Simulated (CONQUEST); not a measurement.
**InAs: single-point calculation**

- system: InAs (P1, 8 atoms in the cell)
- method: Kohn-Sham DFT of a periodic cell, PBE, PseudoDojo NC PBE (CONQUEST 1.3)

The structure derives from a Materials Project entry. The run did not end well. It belongs to a series of runs on one base structure; here: atoms moved at random by about 0.05 A.

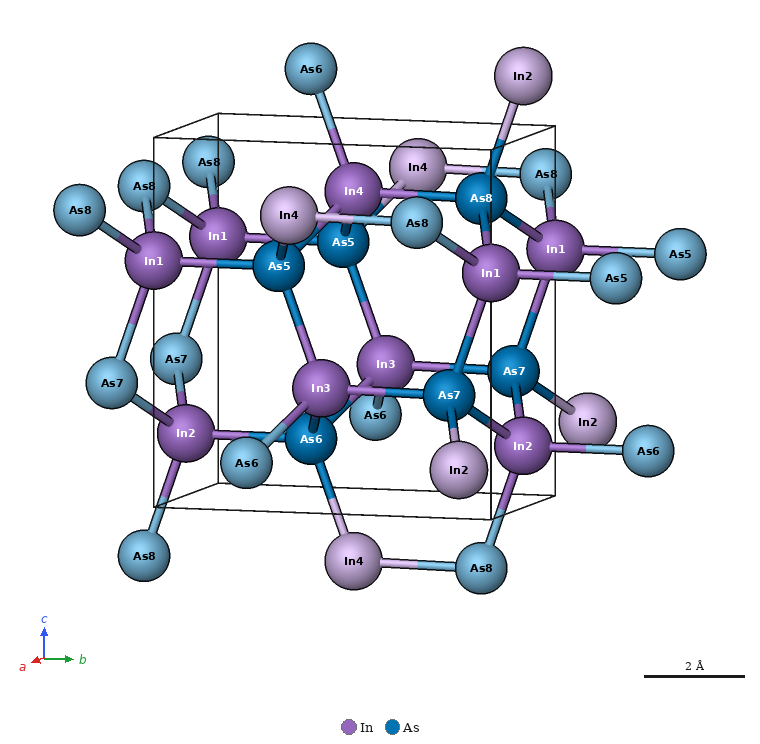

*The structure as given in the input (ball-and-stick view of the cell of the calculation, seen slightly off an axis; neighbours outside the cell are drawn fainter; atoms are numbered from 1 in the order of the input).*

Near neighbours in the crystal (not all of them lie inside the picture): In has 4 As at 2.60 to 2.70 Å; As has 4 In at 2.60 to 2.70 Å.

What the run reported:

```tsv
quantity	value
outcome	stopped at the time limit
space group (tolerance 0.01 Å)	P1 (1)
hardware	1 thread of Intel Xeon @ 2.90GHz (Ice Lake), 64 GiB of memory available, shared host
wall time	99 s
peak memory	0.64 GiB
```

What went wrong:

The run was cut off by its time limit, so the output is incomplete. Notes on the run: InvS: truncation error reached after  15 iterations. Points of doubt noted for this run: small atomic basis.

Input file:
```
IO.Title InAs
IO.Coordinates coords.dat
IO.FractionalAtomicCoords T
IO.Iprint 2
IO.Iprint_init 1
General.NumberOfSpecies 2
General.PseudopotentialType hamann
AtomMove.TypeOfRun static
AtomMove.FullStress T
Grid.GridCutoff 120
DM.SolutionMethod ordern
DM.L_range 16
DM.LVariations 60
minE.LTolerance 1e-6
minE.SCTolerance 1e-5
SC.MaxIters 100
IO.AtomChargeOutput T
%block ChemicalSpeciesLabel
1 114.820 In
2 74.920 As
%endblock
```

Run as:
```bash
Conquest
```

Log:
```
Simulation cell dimensions:     8.1474 a0 x    13.3959 a0 x    14.1116 a0

      Atomic coordinates (a0)
         Atom         X         Y         Z  Species
            1    0.0682    0.0279    9.4244        1
            2    4.1419    0.0279    2.3686        1
            3    0.0714    6.6846    4.7843        1
            4    4.1451    6.6846   11.8401        1
            5    0.0161    4.9692    9.3933        2
            6    4.0898    4.9692    2.3375        2
            7    0.0375   11.7420    4.6897        2
            8    4.1112   11.7420   11.7456        2
        This calculation includes non-local pseudopotentials,
         with a maximum core radius of      8.41238623

WARNING: S range greater than L !     17.247571632744     16.000000000000

    Job title: InAs
    Job to be run: static calculation

    Ground state search:
      Support functions represented with PAO basis
      1:1 PAO to SF mapping
      Non-spin-polarised electrons
      Solving for the K matrix using order N with LNV

    Integration grid size:     48 x   72 x   72

    Integration grid spacing:  0.170 a0 x 0.186 a0 x 0.196 a0

    Number of species:  2
    --------------------------------------------------------
    |   #  mass (au)  Charge (e)  SF Rad (a0)  NSF  Label  |
    --------------------------------------------------------
    |   1    114.820      13.000        8.624    9  In     |
    |   2     74.920      15.000        7.252    9  As     |
    --------------------------------------------------------
          SCF tolerance:                 0.00001000
          SCF iterations:               100
          O(N) tolerance:                0.00000100
          O(N) iterations:               60

          Density Matrix range  = 16.0000 a0

    The functional used will be GGA PBE96

           radial cut-off to be used is taken to be max PAO cut-off radius for this species:    8.412386

           greatest ang. mom. for making density from PAOs:  2

           radial cut-off to be used is taken to be max PAO cut-off radius for this species:    6.962356

           greatest ang. mom. for making density from PAOs:  2
    Minimum blocs/proc is     3888. Maximum blocs/proc is     3888
    set_atom_dens: In set_atomic_density, electrons :     112.000000000000
    InvS: starting loop
    InvS: Iter:   1   omega:      0.97271 deltaomega:      0.97271 R:      0.11623
    InvS: Iter:   2   omega:      0.94724 deltaomega:     -0.02547 R:      0.11470
    InvS: Iter:   3   omega:      0.90097 deltaomega:     -0.04627 R:      0.11186
    InvS: Iter:   4   omega:      0.82278 deltaomega:     -0.07818 R:      0.10690
    InvS: Iter:   5   omega:      0.70322 deltaomega:     -0.11957 R:      0.09883
    InvS: Iter:   6   omega:      0.54118 deltaomega:     -0.16204 R:      0.08670
    InvS: Iter:   7   omega:      0.35985 deltaomega:     -0.18133 R:      0.07070
    InvS: Iter:   8   omega:      0.21783 deltaomega:     -0.14202 R:      0.05500
    InvS: Iter:   9   omega:      0.14458 deltaomega:     -0.07325 R:      0.04481
    InvS: Iter:  10   omega:      0.09381 deltaomega:     -0.05077 R:      0.03610
    InvS: Iter:  11   omega:      0.04524 deltaomega:     -0.04858 R:      0.02507
    InvS: Iter:  12   omega:      0.01379 deltaomega:     -0.03145 R:      0.01384
    InvS: Iter:  13   omega:      0.00320 deltaomega:     -0.01058 R:      0.00667
    InvS: Iter:  14   omega:      0.00281 deltaomega:     -0.00039 R:      0.00625
    InvS: Iter:  15   omega:      0.00322 deltaomega:      0.00041 R:      0.00669
    InvS: truncation error reached after  15 iterations

    Screened ion int: energy:    -528.158358531695 Ha

    new_SC_potl: Starting.  Tolerance:  0.10000E-04

    PulayMixSC: Starting Pulay mixing, A_up =  0.500 A_dn =  0.500
    PulayMixSC: Spin non-polarised calculation.

    FindDM: tol:    0.0000010000  number of L iterations:    60
    InitMcW: electrons:      112.00 orbitals:      144.00
    InitMcW: SX is           71.808133
    InitMcW: SX/no is         0.997335
    InitMcW: mubar, lambda for spin = 1 are:        -0.638310        5.224610
    McWMin: iteration   1 energy for spin 1      -39.393624 Ha mid-point:         0.765545
    McWMin: iteration   2 energy for spin 1      -39.846755 Ha mid-point:         0.763263
    McWMin: iteration   3 energy for spin 1      -40.372196 Ha mid-point:         0.759545
    McWMin: iteration   4 energy for spin 1      -40.975208 Ha mid-point:         0.753868
    McWMin: iteration   5 energy for spin 1      -41.658484 Ha mid-point:         0.745537
    McWMin: iteration   6 energy for spin 1      -42.420836 Ha mid-point:         0.733703
    McWMin: iteration   7 energy for spin 1      -43.255125 Ha mid-point:         0.717435
    McWMin: iteration   8 energy for spin 1      -44.143477 Ha mid-point:         0.696014
    McWMin: iteration   9 energy for spin 1      -45.045934 Ha mid-point:         0.669777
    McWMin: iteration  10 energy for spin 1      -45.884935 Ha mid-point:         0.641663
    McWMin: iteration  11 energy for spin 1      -46.561980 Ha mid-point:         0.616472
    McWMin: iteration  12 energy for spin 1      -47.040343 Ha mid-point:         0.593714
    McWMin: iteration  13 energy for spin 1      -47.363467 Ha mid-point:         0.571346
    McWMin: iteration  14 energy for spin 1      -47.575462 Ha mid-point:         0.556201
    McWMin: iteration  15 energy for spin 1      -47.707487 Ha mid-point:         0.542160
    McWMin: iteration  16 energy for spin 1      -47.787239 Ha mid-point:         0.515167
    McWMin: iteration  17 energy for spin 1      -47.832044 Ha mid-point:         0.488052
    McWMin: iteration  18 energy for spin 1      -47.859085 Ha mid-point:         0.479184
    McWMin: iteration  19 energy for spin 1      -47.878859 Ha mid-point:         0.476641
    McWMin: iteration  20 energy for spin 1      -47.894134 Ha mid-point:         0.470224
    McWMin: iteration  21 energy for spin 1      -47.904588 Ha mid-point:         0.454489
    McWMin: iteration  22 energy for spin 1      -47.909862 Ha mid-point:         0.418887
    McWMin: iteration  23 energy for spin 1      -47.911124 Ha mid-point:         0.363610
    McWMin: rounding error found, spin:   1        0.363610      -47.911124        0.315664      -47.910175
    McWMin: after  24 iterations, energy is       -95.820350 Ha

    earlyDM: starting
    earlyDM: iteration:   1 Energy:       -95.834796 Ha Residual:     0.159990E+00
    earlyDM: dE        -0.011709 Ha linearity:         0.010163
    earlyDM: iteration:   2 Energy:       -95.846519 Ha Residual:     0.156977E+00
    earlyDM: transition to lateDM after   2 iterations
    lateDM:  iteration:   1 Energy:       -95.846519 Ha Residual:     0.130567E+00
    lateDM: R2 is     0.359055E+00
    lateDM: Residual before electron gradient correction:     0.125415E+00
    lateDM: New residual:     0.932870E-01
    lateDM:  iteration:   2 Energy:       -96.158621 Ha Residual:     0.932870E-01
    lateDM: R2 is     0.294786E+00
    lateDM: Residual before electron gradient correction:     0.246927E+00
    lateDM: New residual:     0.543903E-01
    lateDM:  iteration:   3 Energy:       -96.587428 Ha Residual:     0.543903E-01
    lateDM: R2 is     0.219677E+00
    lateDM: Residual before electron gradient correction:     0.458962E+00
    lateDM: New residual:     0.383804E-01
    lateDM:  iteration:   4 Energy:       -96.776474 Ha Residual:     0.383804E-01
    lateDM: R2 is     0.190809E+00
    lateDM: Residual before electron gradient correction:     0.597846E+00
    lateDM: New residual:     0.375401E-01
    lateDM:  iteration:   5 Energy:       -96.832125 Ha Residual:     0.375401E-01
    lateDM: R2 is     0.199302E+00
    lateDM: Residual before electron gradient correction:     0.494610E+00
    lateDM: New residual:     0.350851E-01
    lateDM:  iteration:   6 Energy:       -96.815568 Ha Residual:     0.350851E-01
    lateDM: R2 is     0.184470E+00
    lateDM: Residual before electron gradient correction:     0.536206E+00
    lateDM: New residual:     0.295910E-01
    lateDM:  iteration:   7 Energy:       -96.862901 Ha Residual:     0.295910E-01
    lateDM: R2 is     0.167590E+00
    lateDM: Residual before electron gradient correction:     0.690767E+00
    lateDM: New residual:     0.267430E-01
    lateDM:  iteration:   8 Energy:       -96.925197 Ha Residual:     0.267430E-01
    lateDM: R2 is     0.165145E+00
    lateDM: Residual before electron gradient correction:     0.654026E+00
    lateDM: New residual:     0.267274E-01
    lateDM:  iteration:   9 Energy:       -96.913807 Ha Residual:     0.267274E-01
    lateDM: R2 is     0.163522E+00
    lateDM: Residual before electron gradient correction:     0.679686E+00
```
